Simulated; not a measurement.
## AlGaAs$_{2}$: a changed input and its effect

System: AlGaAs$_{2}$ (R3m, 4 atoms in the cell).
Method of run A: DFT PBE, scalar-relativistic, plane waves, PAW, no spin polarisation.

The structure derives from a Materials Project entry. Text and figures count atoms from 1; the logs count them from 0 in places.

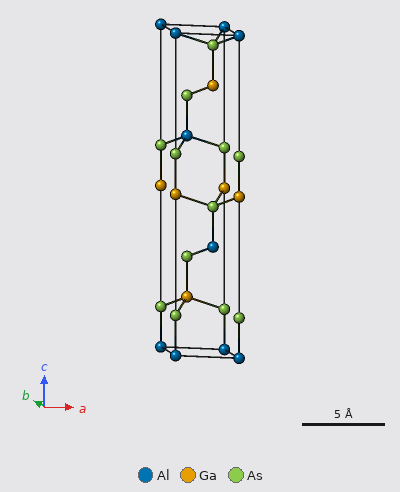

The structure (ball-and-stick view of the cell 3 times as large as that of the calculation, set on its symmetry axes, seen slightly off an axis). Near neighbours in the crystal (not all of them lie inside the picture): Al has 4 As at 2.48 Å; Ga has 4 As at 2.49 Å; As has 1 Al at 2.48 Å and 3 Ga at 2.49 Å; As has 3 Al at 2.48 Å and 1 Ga at 2.49 Å.

## Input, run A
```yaml
crystal:
  lattice:
    - [2.0285908599, 1.171207479, 6.6239081418]
    - [-2.0285908599, 1.171207479, 6.6239081418]
    - [0.0, -2.3424149581, 6.6239081418]
  atoms:
    - { symbol: Al, position: [0.9997345872, 0.9997345872, 0.9997345872] }
    - { symbol: Ga, position: [0.5001661657, 0.5001661657, 0.5001661657] }
    - { symbol: As, position: [0.124638629, 0.124638629, 0.124638629] }
    - { symbol: As, position: [0.6254616181, 0.6254616181, 0.6254616181] }
basis:
  ecutwfc: 420
kpoints:
  mp_grid: { grid: [12, 12, 12] }
hamiltonian:
  xc: pbe
scf:
  occupations: { method: gaussian, width: 0.05 }
output:
  forces: true
  stress: true
  eigenvalues: true
  write_density: true
  write_potential: true
  elf: true
  volumetric_format: npy
```

Launched with:
```bash
dft run input.yaml --threads 2 --pin off --max-ram 5120MiB --backend cpu --events-out ev --progress --plain --runs-dir out
```

Hardware: 2 threads of Intel Xeon (Sapphire Rapids), 64 GiB of memory available, shared host.

## Output, shortened to warnings, some set-up lines, iterations and results (run A)
```
Basis set: ecut = 420 eV, 1853 PW (Γ), FFT grids on a1−a2, a2, −a2+a3, exchange–correlation on 60×96×60 points (8 copies of the dense FFT grid, shifted against one another)
Symmetry: 6 space group operations
k-points: 189 of 1728 (time reversal used)
Initial density: superposition of atomic densities (neutral atoms: chi_scale 0, normalization atom), corrected by the library's trained network
[...]
SCF iter   1: F=—  HF=-14034.467943 eV  |F-HF|=—  |Δ(HF+E_count)|=         —  Δρ=1.83e-3  dr2=6.27e-3  ethr=1.77e-3  ⟨swp⟩=6.2  Hψ=23066  notcnv=0
SCF iter   2: F=—  HF=-14034.465722 eV  |F-HF|=—  |Δ(HF+E_count)|=   2.22e-3  Δρ=9.71e-4  dr2=1.52e-3  ethr=1.36e-5  ⟨swp⟩=2.0  Hψ=8079  notcnv=0  defer=1
SCF iter   3: F=—  HF=-14034.465650 eV  |F-HF|=—  |Δ(HF+E_count)|=   7.22e-5  Δρ=5.57e-4  dr2=2.84e-4  ethr=3.30e-6  ⟨swp⟩=2.0  Hψ=7560  notcnv=0  defer=9
SCF iter   4: F=—  HF=-14034.465502 eV  |F-HF|=—  |Δ(HF+E_count)|=   1.48e-4  Δρ=1.95e-4  dr2=5.05e-5  ethr=6.18e-7  ⟨swp⟩=2.0  Hψ=7560  notcnv=0  defer=9
SCF iter   5: F=—  HF=-14034.465564 eV  |F-HF|=—  |Δ(HF+E_count)|=   6.15e-5  Δρ=6.37e-5  dr2=3.85e-6  ethr=1.10e-7  ⟨swp⟩=2.0  Hψ=9450  notcnv=0  defer=8
SCF iter   6: F=—  HF=-14034.465566 eV  |F-HF|=—  |Δ(HF+E_count)|=   1.96e-6  Δρ=2.01e-5  dr2=4.87e-7  ethr=8.37e-9  ⟨swp⟩=2.0  Hψ=9450  notcnv=0  defer=8
SCF iter   7: F=-14034.465566 eV  HF=-14034.465565 eV  |F-HF|=1.41e-7  |Δ(HF+E_count)|=   3.84e-7  Δρ=7.99e-6  dr2=4.42e-8  ethr=2.17e-10  ⟨swp⟩=11.6  Hψ=47020  notcnv=0
SCF 1 converged in 7 iterations: F = -14034.465566 eV  dr2 = 4.42e-8
SCF converged after 7 iterations
Free energy (F): -14034.465566 eV
Harris-Foulkes:  -14034.465565 eV  (|F-HF|=1.41e-7)
Internal energy: -14034.465566 eV  (E = F + TS)
E sigma→0 (E₀):  -14034.465566 eV
Fermi energy:    7.118204 eV
--- Per-component energies (eV) ---
  E_band       = -605.894747
  E_kinetic    = 343.926086
  E_local      = -6463.447239  (includes V_loc(G=0)·N_el)
  E_nonlocal   = -905.662376
  E_hartree    = 3308.132108
  E_xc         = -266.414624
  E_vxc        = -244.392057  (∫ρ·V_xc dr)
  E_paw        = -6127.627884  (= ΣΔE_a)
  E_vpaw       = 47.412641  (= ΣTr[D̂ρ^β])
  E_aug_tail   = -0.000104  (compensation charges beyond the density's cutoff)
  E_ewald      = -3923.371533
  E_smearing   = -0.000000  (= −TS)
  E_closure    = 0.000000  (closes the sum)
  Σ components = -14034.465566   (vs F -14034.465566, Δ=0.00e0)
--- Forces (eV/Å), atoms counted from 1 ---
  atom   1  Al     0.00000000    -0.00000000     0.00011828
  atom   2  Ga     0.00000000     0.00000000    -0.00171693
  atom   3  As     0.00000000    -0.00000000     0.00225860
  atom   4  As     0.00000000     0.00000000    -0.00066979
  max |Σ_I F_I| component: 9.84e-6 eV/Å
--- Stress (GPa, compression-positive) ---
        0.005547       0.000000       0.000000
        0.000000       0.005547       0.000000
        0.000000       0.000000      -0.000965
  P = ⅓ Tr σ = 0.0034 GPa (0.034 kbar)
```

The input of run B differs as follows (lines with − go, lines with + come):
```diff
-  mp_grid: { grid: [12, 12, 12] }
+  mp_grid: { grid: [10, 10, 10] }
+  mixing: { algorithm: anderson, beta: 0.9 }
-  write_density: true
-  write_potential: true
-  elf: true
-  volumetric_format: npy
```

Predict how the results change.

The free energy of run B is 0.14 meV per atom higher, which comes mainly from the change of mesh; a solver setting shouldn't move a converged energy. The SCF takes 8 iterations against 7. The irreducible k-points go from 189 to 116. On the same kind of shared host run B took about 0.65 times as long.

## Output, shortened to warnings, some set-up lines, iterations and results (run B)
```
Basis set: ecut = 420 eV, 1853 PW (Γ), FFT grids on a1−a3, a2−a3, a3, exchange–correlation on 60×60×96 points (8 copies of the dense FFT grid, shifted against one another)
Symmetry: 6 space group operations
k-points: 116 of 1000 (time reversal used)
Initial density: superposition of atomic densities (neutral atoms: chi_scale 0, normalization atom), corrected by the library's trained network
[...]
SCF iter   1: F=—  HF=-14034.467378 eV  |F-HF|=—  |Δ(HF+E_count)|=         —  Δρ=1.82e-3  dr2=6.22e-3  ethr=1.77e-3  ⟨swp⟩=6.2  Hψ=14148  notcnv=0
SCF iter   2: F=—  HF=-14034.465333 eV  |F-HF|=—  |Δ(HF+E_count)|=   2.04e-3  Δρ=9.01e-4  dr2=8.24e-4  ethr=1.35e-5  ⟨swp⟩=2.0  Hψ=6058  notcnv=0  defer=89  κ⁻¹=1.0e0(r=1)
SCF iter   3: F=—  HF=-14034.465332 eV  |F-HF|=—  |Δ(HF+E_count)|=   1.15e-6  Δρ=6.73e-4  dr2=3.33e-4  ethr=1.79e-6  ⟨swp⟩=2.0  Hψ=4640  notcnv=0  κ⁻¹=3.2e-1(r=2)
SCF iter   4: F=—  HF=-14034.465046 eV  |F-HF|=—  |Δ(HF+E_count)|=   2.86e-4  Δρ=3.17e-4  dr2=7.28e-5  ethr=7.24e-7  ⟨swp⟩=2.0  Hψ=4640  notcnv=0  κ⁻¹=2.6e-2(r=3)
SCF iter   5: F=—  HF=-14034.464984 eV  |F-HF|=—  |Δ(HF+E_count)|=   6.22e-5  Δρ=4.28e-5  dr2=1.22e-6  ethr=1.58e-7  ⟨swp⟩=2.0  Hψ=4640  notcnv=0  κ⁻¹=7.9e-4(r=4)
SCF iter   6: F=—  HF=-14034.465013 eV  |F-HF|=—  |Δ(HF+E_count)|=   2.85e-5  Δρ=2.03e-5  dr2=3.17e-7  ethr=2.65e-9  ⟨swp⟩=2.0  Hψ=5800  notcnv=0  κ⁻¹=9.3e-5(r=5)
SCF iter   7: F=—  HF=-14034.465012 eV  |F-HF|=—  |Δ(HF+E_count)|=   4.46e-8  Δρ=6.92e-6  dr2=6.54e-8  ethr=2.17e-10  ⟨swp⟩=5.6  Hψ=13919  notcnv=0  κ⁻¹=2.7e-5(r=6)
SCF iter   8: F=-14034.465012 eV  HF=-14034.465012 eV  |F-HF|=1.34e-8  |Δ(HF+E_count)|=   7.77e-8  Δρ=2.11e-6  dr2=3.51e-9  ethr=1.42e-10  ⟨swp⟩=4.0  Hψ=11580  notcnv=0
SCF 1 converged in 8 iterations: F = -14034.465012 eV  dr2 = 3.51e-9
SCF converged after 8 iterations
Stability not checked: this state was not tested for a lower state beside it, because the mixer in use, unlike msr1, does not test its closes by its own steps (another_mixer; see scf.mixing.algorithm and scf.lower_state_search)
Free energy (F): -14034.465012 eV
Harris-Foulkes:  -14034.465012 eV  (|F-HF|=1.34e-8)
Internal energy: -14034.465012 eV  (E = F + TS)
E sigma→0 (E₀):  -14034.465012 eV
Fermi energy:    7.118292 eV
--- Per-component energies (eV) ---
  E_band       = -605.889791
  E_kinetic    = 343.927585
  E_local      = -6463.461819  (includes V_loc(G=0)·N_el)
  E_nonlocal   = -905.658524
  E_hartree    = 3308.146497
  E_xc         = -266.412919
  E_vxc        = -244.390273  (∫ρ·V_xc dr)
  E_paw        = -6127.634196  (= ΣΔE_a)
  E_vpaw       = 47.402032  (= ΣTr[D̂ρ^β])
  E_aug_tail   = -0.000104  (compensation charges beyond the density's cutoff)
  E_ewald      = -3923.371533
  E_smearing   = -0.000000  (= −TS)
  E_closure    = 0.000000  (closes the sum)
  Σ components = -14034.465012   (vs F -14034.465012, Δ=0.00e0)
--- Forces (eV/Å), atoms counted from 1 ---
  atom   1  Al     0.00000000     0.00000000    -0.00010070
  atom   2  Ga     0.00000000     0.00000000    -0.00203694
  atom   3  As     0.00000000    -0.00000000     0.00242249
  atom   4  As     0.00000000     0.00000000    -0.00028058
  max |Σ_I F_I| component: 4.27e-6 eV/Å
--- Stress (GPa, compression-positive) ---
        0.004439       0.000000       0.000000
       -0.000000       0.004439       0.000000
        0.000000       0.000000      -0.005236
  P = ⅓ Tr σ = 0.0012 GPa (0.012 kbar)
```

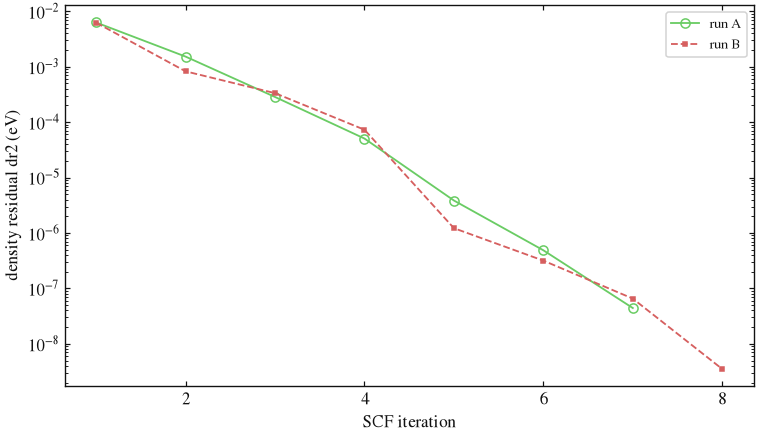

Convergence of the two runs: density residual dr2 against the SCF iteration. Run A takes 7 iterations in all, and run B takes 8.

## The two runs side by side

```csv
quantity,run A,run B
outcome,converged,converged
free energy per atom (eV),−3508.6164,−3508.6163
gap on the mesh (eV),0.68,0.68
pressure (GPa),0.00,0.00
largest force (eV/Å),0.002,0.002
SCF iterations,7,8
irreducible k-points,189,116
plane waves at Γ,1853,1853
wall time (shared host),19 s,12 s
```

For run B: These settings are looser than, or depart from, a standard set-up, so the numbers are not reference values for this system.
